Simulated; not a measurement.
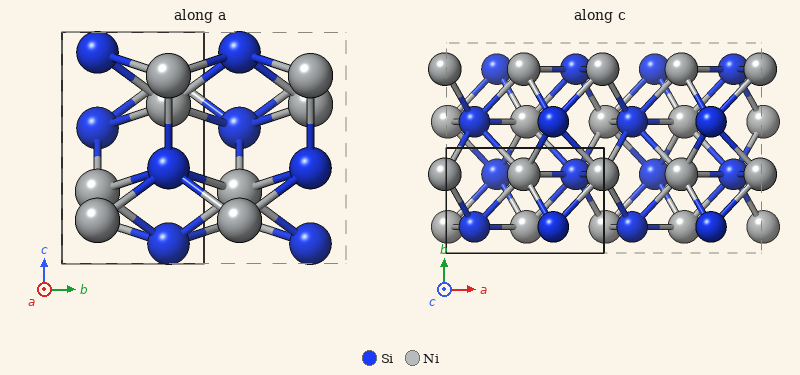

The figure gives a ball-and-stick picture of the atoms, viewed along the a axis and along the c axis. The picture spans 2×2×1 cells, one conventional unit cell being drawn with solid lines.

SiNi, space group Pnma (No. 62), a = 5.09 Å, b = 3.39 Å, c = 5.53 Å, α = 90.00°, β = 90.00°, γ = 90.00°.

The calculation used an electronic-structure code, DFT PBEsol, scalar-relativistic, plane waves, PAW, with a 420 eV plane-wave basis, an 8×12×8 grid in reciprocal space, Gaussian smearing of 0.15 eV, no spin polarisation (a spin-restricted run, not always the ground state).

**Does it come out as a metal, or with a gap?**

No gap: in this calculation bands cross the Fermi level.

**State the hydrostatic pressure.**

The computed pressure is -1.9 GPa (stretched: it would shrink). The stress isn't hydrostatic: its largest component is 2.7 GPa in size.

It derives from a measured structure from the Crystallography Open Database. The cell was then strained or its atoms displaced on purpose. An electronic-structure calculation with the program was run on it.

Run time: the PBEsol single point behind this (8 atoms in its input) took 27 s on 2 threads of Intel Xeon Platinum 8259CL (Skylake/Cascade Lake), with a peak memory of 0.88 GiB. The host was shared with other jobs. The program was a development build.
